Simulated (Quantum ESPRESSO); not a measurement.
**Relaxation of cell and atoms of VO$_{2}$ (part 1 of 2)**

System: VO$_{2}$ (3 atoms in the cell).
Method: Kohn-Sham DFT of a periodic cell, LDA, PseudoDojo 0.4.1 SR LDA standard, spin-polarised (Quantum ESPRESSO 7.5).

The structure derives from a Materials Project entry.

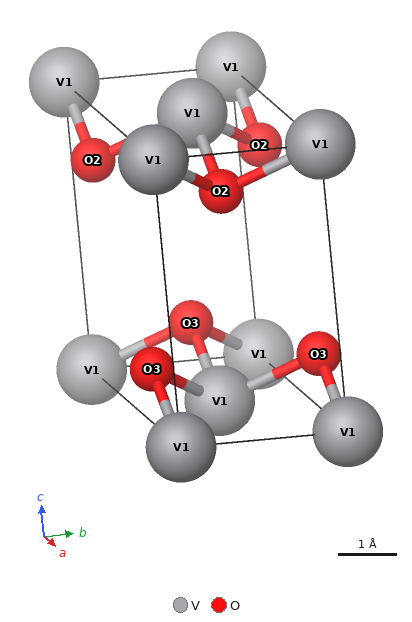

Fig. 1: The structure (ball-and-stick view of the cell 2 times as large as that of the calculation, set on its symmetry axes, seen slightly off an axis; atoms are numbered from 1 in the order of the input).

### Input
```
&CONTROL
  calculation = 'vc-relax'
  prefix = 'pwscf'
  outdir = './tmp'
  pseudo_dir = './pseudo'
  tprnfor = .true.
  tstress = .true.
  disk_io = 'low'
  nstep = 40
  forc_conv_thr = 0.0004
  etot_conv_thr = 1d-05
/
&SYSTEM
  ibrav = 0
  A = 2.94320243
  nat = 3
  ntyp = 2
  ecutwfc = 84
  nbnd = 22
  occupations = 'smearing'
  smearing = 'fd'
  degauss = 0.00367493
  nspin = 2
  starting_magnetization(1) = 0.1538
  starting_magnetization(2) = 0
/
&ELECTRONS
  conv_thr = 6d-10
  electron_maxstep = 120
  mixing_beta = 0.3
/
&IONS
  ion_dynamics = 'bfgs'
/
&CELL
  cell_dynamics = 'bfgs'
  press = 0
  press_conv_thr = 0.3
/
ATOMIC_SPECIES
V     50.9415 V.upf
O     15.9990 O.upf
CELL_PARAMETERS alat
   0.8535175747   -0.5210640574    0.0000000000
   0.8535175747    0.5210640574    0.0000000000
  -0.5276252779    0.0000000000    1.6319737137
ATOMIC_POSITIONS alat
V      0.0000000000    0.0000000000    0.0000000000
O      0.0251512076    0.0000000000    1.3038164394
O      1.1542586640    0.0000000000    0.3281572744
K_POINTS automatic
7 7 4 0 0 0
```

Hardware: 1 thread of Arm Neoverse V2, 24 GiB of memory available, shared host.

Launched with:
```bash
OMP_NUM_THREADS=1 pw.x -in pw.in > pw.out
```

### What the program printed
```
This program is part of the open-source Quantum ESPRESSO suite
     for quantum simulation of materials; please cite
         "P. Giannozzi et al., J. Phys.:Condens. Matter 21 395502 (2009);
         "P. Giannozzi et al., J. Phys.:Condens. Matter 29 465901 (2017);
         "P. Giannozzi et al., J. Chem. Phys. 152 154105 (2020);
          URL
     in publications or presentations arising from this work. More details at

     Message from routine setup:
     using ibrav=0 with symmetry is DISCOURAGED, use correct ibrav instead

     G-vector sticks info
     --------------------
     sticks:   dense  smooth     PW     G-vecs:    dense   smooth      PW
     Sum         735     735    219                25957    25957    4385

     Using Slab Decomposition

     bravais-lattice index     =            0
     lattice parameter (alat)  =       5.5618  a.u.
     unit-cell volume          =     249.7490 (a.u.)^3
     number of atoms/cell      =            3
     number of atomic types    =            2
     number of electrons       =        25.00
     number of Kohn-Sham states=           22
     kinetic-energy cutoff     =      84.0000  Ry
     charge density cutoff     =     336.0000  Ry
     scf convergence threshold =      6.0E-10
     mixing beta               =       0.3000
     number of iterations used =            8  plain     mixing
     energy convergence thresh.=      1.0E-05
     force convergence thresh. =      4.0E-04
     press convergence thresh. =      3.0E-01
     Exchange-correlation= SLA  PW   NOGX NOGC
                           (   1   4   0   0   0   0   0)
     nstep                     =           40

     celldm(1)=   5.561847  celldm(2)=   0.000000  celldm(3)=   0.000000
     celldm(4)=   0.000000  celldm(5)=   0.000000  celldm(6)=   0.000000

     crystal axes: (cart. coord. in units of alat)
               a(1) = (   0.853518  -0.521064   0.000000 )
               a(2) = (   0.853518   0.521064   0.000000 )
               a(3) = (  -0.527625   0.000000   1.631974 )

     reciprocal axes: (cart. coord. in units 2 pi/alat)
               b(1) = (  0.585811 -0.959575  0.189396 )
               b(2) = (  0.585811  0.959575  0.189396 )
               b(3) = ( -0.000000  0.000000  0.612755 )

     PseudoPot. # 1 for V  read from file:
     V.upf
     Pseudo is Norm-conserving + core correction, Zval = 13.0
     Generated using ONCVPSP code by D. R. Hamann
     Using radial grid of 1518 points,  6 beta functions with:
                l(1) =   0
                l(2) =   0
                l(3) =   1
                l(4) =   1
                l(5) =   2
                l(6) =   2

     PseudoPot. # 2 for O  read from file:
     O.upf
     Pseudo is Norm-conserving + core correction, Zval =  6.0
     Generated using ONCVPSP code by D. R. Hamann
     Using radial grid of  926 points,  5 beta functions with:
                l(1) =   0
                l(2) =   0
                l(3) =   1
                l(4) =   1
                l(5) =   2

     atomic species   valence    mass     pseudopotential
     V                13.00    50.94150     V ( 1.00)
     O                 6.00    15.99900     O ( 1.00)

     Starting magnetic structure
     atomic species   magnetization
     V               0.154
     O               0.000

      4 Sym. Ops., with inversion, found

   Cartesian axes

     site n.     atom                  positions (alat units)
         1        V      tau(   1) = (   0.0000000   0.0000000   0.0000000  )
         2        O      tau(   2) = (   0.0251512   0.0000000   1.3038164  )
         3        O      tau(   3) = (   1.1542587   0.0000000   0.3281573  )

     number of k points=    60  Fermi-Dirac smearing, width (Ry)=  0.0037
                       cart. coord. in units 2pi/alat
        k(    1) = (   0.0000000   0.0000000   0.0000000), wk =   0.0051020
        k(    2) = (   0.0000000   0.0000000   0.1531887), wk =   0.0102041
        k(    3) = (   0.0000000   0.0000000  -0.3063775), wk =   0.0051020
        k(    4) = (   0.0836873   0.1370821   0.0270565), wk =   0.0204082
        k(    5) = (   0.0836873   0.1370821   0.1802453), wk =   0.0204082
        k(    6) = (   0.0836873   0.1370821  -0.2793210), wk =   0.0204082
        k(    7) = (   0.0836873   0.1370821  -0.1261322), wk =   0.0204082
        k(    8) = (   0.1673746   0.2741643   0.0541130), wk =   0.0204082
        k(    9) = (   0.1673746   0.2741643   0.2073018), wk =   0.0204082
        k(   10) = (   0.1673746   0.2741643  -0.2522644), wk =   0.0204082
        k(   11) = (   0.1673746   0.2741643  -0.0990757), wk =   0.0204082
        k(   12) = (   0.2510619   0.4112464   0.0811696), wk =   0.0204082
        k(   13) = (   0.2510619   0.4112464   0.2343583), wk =   0.0204082
        k(   14) = (   0.2510619   0.4112464  -0.2252079), wk =   0.0204082
        k(   15) = (   0.2510619   0.4112464  -0.0720192), wk =   0.0204082
        k(   16) = (   0.1673746  -0.0000000   0.0541130), wk =   0.0102041
        k(   17) = (   0.1673746  -0.0000000   0.2073018), wk =   0.0102041
        k(   18) = (   0.1673746  -0.0000000  -0.2522644), wk =   0.0102041
        k(   19) = (   0.1673746  -0.0000000  -0.0990757), wk =   0.0102041
        k(   20) = (   0.2510619   0.1370821   0.0811696), wk =   0.0204082
        k(   21) = (   0.2510619   0.1370821   0.2343583), wk =   0.0204082
        k(   22) = (   0.2510619   0.1370821  -0.2252079), wk =   0.0204082
        k(   23) = (   0.2510619   0.1370821  -0.0720192), wk =   0.0204082
        k(   24) = (   0.3347492   0.2741643   0.1082261), wk =   0.0204082
        k(   25) = (   0.3347492   0.2741643   0.2614148), wk =   0.0204082
        k(   26) = (   0.3347492   0.2741643  -0.1981514), wk =   0.0204082
        k(   27) = (   0.3347492   0.2741643  -0.0449627), wk =   0.0204082
        k(   28) = (  -0.1673746  -0.5483285  -0.0541130), wk =   0.0204082
        k(   29) = (  -0.1673746  -0.5483285   0.0990757), wk =   0.0204082
        k(   30) = (  -0.1673746  -0.5483285  -0.3604905), wk =   0.0204082
        k(   31) = (  -0.1673746  -0.5483285  -0.2073018), wk =   0.0204082
        k(   32) = (  -0.0836873  -0.4112464  -0.0270565), wk =   0.0204082
        k(   33) = (  -0.0836873  -0.4112464   0.1261322), wk =   0.0204082
        k(   34) = (  -0.0836873  -0.4112464  -0.3334340), wk =   0.0204082
        k(   35) = (  -0.0836873  -0.4112464  -0.1802453), wk =   0.0204082
        k(   36) = (  -0.0000000  -0.2741643  -0.0000000), wk =   0.0102041
        k(   37) = (  -0.0000000  -0.2741643   0.1531887), wk =   0.0204082
        k(   38) = (  -0.0000000  -0.2741643  -0.3063775), wk =   0.0102041
        k(   39) = (   0.3347492  -0.0000000   0.1082261), wk =   0.0102041
        k(   40) = (   0.3347492  -0.0000000   0.2614148), wk =   0.0102041
        k(   41) = (   0.3347492  -0.0000000  -0.1981514), wk =   0.0102041
        k(   42) = (   0.3347492  -0.0000000  -0.0449627), wk =   0.0102041
        k(   43) = (   0.4184364   0.1370821   0.1352826), wk =   0.0204082
        k(   44) = (   0.4184364   0.1370821   0.2884713), wk =   0.0204082
        k(   45) = (   0.4184364   0.1370821  -0.1710949), wk =   0.0204082
        k(   46) = (   0.4184364   0.1370821  -0.0179061), wk =   0.0204082
        k(   47) = (  -0.0836873  -0.6854107  -0.0270565), wk =   0.0204082
        k(   48) = (  -0.0836873  -0.6854107   0.1261322), wk =   0.0204082
        k(   49) = (  -0.0836873  -0.6854107  -0.3334340), wk =   0.0204082
        k(   50) = (  -0.0836873  -0.6854107  -0.1802453), wk =   0.0204082
        k(   51) = (  -0.0000000  -0.5483285   0.0000000), wk =   0.0102041
        k(   52) = (  -0.0000000  -0.5483285   0.1531887), wk =   0.0204082
        k(   53) = (  -0.0000000  -0.5483285  -0.3063775), wk =   0.0102041
        k(   54) = (   0.5021237  -0.0000000   0.1623391), wk =   0.0102041
        k(   55) = (   0.5021237  -0.0000000   0.3155279), wk =   0.0102041
        k(   56) = (   0.5021237  -0.0000000  -0.1440384), wk =   0.0102041
        k(   57) = (   0.5021237  -0.0000000   0.0091504), wk =   0.0102041
        k(   58) = (  -0.0000000  -0.8224928  -0.0000000), wk =   0.0102041
        k(   59) = (  -0.0000000  -0.8224928   0.1531887), wk =   0.0204082
        k(   60) = (  -0.0000000  -0.8224928  -0.3063775), wk =   0.0102041

     Dense  grid:    25957 G-vectors     FFT dimensions: (  36,  36,  60)

     Generating pointlists ...
     new r_m :   0.2652 (alat units)  1.4749 (a.u.) for type    1
     new r_m :   0.2652 (alat units)  1.4749 (a.u.) for type    2

     Initial potential from superposition of free atoms

     starting charge      24.9991, renormalised to      25.0000
     Starting wfcs are   18 randomized atomic wfcs +    4 random wfcs

     Self-consistent Calculation

     iteration #  1     ecut=    84.00 Ry     beta= 0.30
     Davidson diagonalization with overlap
     ethr =  1.00E-02,  avg # of iterations =  6.0

     total energy              =    -213.39000298 Ry
     estimated scf accuracy    <       1.28871410 Ry

     total magnetization       =     1.00 Bohr mag/cell
     absolute magnetization    =     1.07 Bohr mag/cell

     iteration #  2     ecut=    84.00 Ry     beta= 0.30
     Davidson diagonalization with overlap
     ethr =  5.15E-03,  avg # of iterations =  1.6

     total energy              =    -213.57387710 Ry
     estimated scf accuracy    <       0.73761213 Ry

     total magnetization       =     1.00 Bohr mag/cell
     absolute magnetization    =     1.58 Bohr mag/cell

     iteration #  3     ecut=    84.00 Ry     beta= 0.30
     Davidson diagonalization with overlap
     ethr =  2.95E-03,  avg # of iterations =  1.0

     total energy              =    -213.69758153 Ry
     estimated scf accuracy    <       0.08132515 Ry

     total magnetization       =     1.00 Bohr mag/cell
     absolute magnetization    =     1.21 Bohr mag/cell

     iteration #  4     ecut=    84.00 Ry     beta= 0.30
     Davidson diagonalization with overlap
     ethr =  3.25E-04,  avg # of iterations =  1.1

     total energy              =    -213.70767036 Ry
     estimated scf accuracy    <       0.00776005 Ry

     total magnetization       =     1.00 Bohr mag/cell
     absolute magnetization    =     1.25 Bohr mag/cell

     iteration #  5     ecut=    84.00 Ry     beta= 0.30
     Davidson diagonalization with overlap
     ethr =  3.10E-05,  avg # of iterations =  1.6

     total energy              =    -213.70830504 Ry
     estimated scf accuracy    <       0.00047966 Ry

     total magnetization       =     1.00 Bohr mag/cell
     absolute magnetization    =     1.20 Bohr mag/cell

     iteration #  6     ecut=    84.00 Ry     beta= 0.30
     Davidson diagonalization with overlap
     ethr =  1.92E-06,  avg # of iterations =  3.3

     total energy              =    -213.70837400 Ry
     estimated scf accuracy    <       0.00016953 Ry

     total magnetization       =     1.00 Bohr mag/cell
     absolute magnetization    =     1.18 Bohr mag/cell

     iteration #  7     ecut=    84.00 Ry     beta= 0.30
     Davidson diagonalization with overlap
     ethr =  6.78E-07,  avg # of iterations =  1.0

     total energy              =    -213.70840285 Ry
     estimated scf accuracy    <       0.00003096 Ry
```

Time and hardware: the LDA cell relaxation behind this (3 atoms in its input) took 28 min on one thread of Arm Neoverse V2. The machine was shared with other jobs.
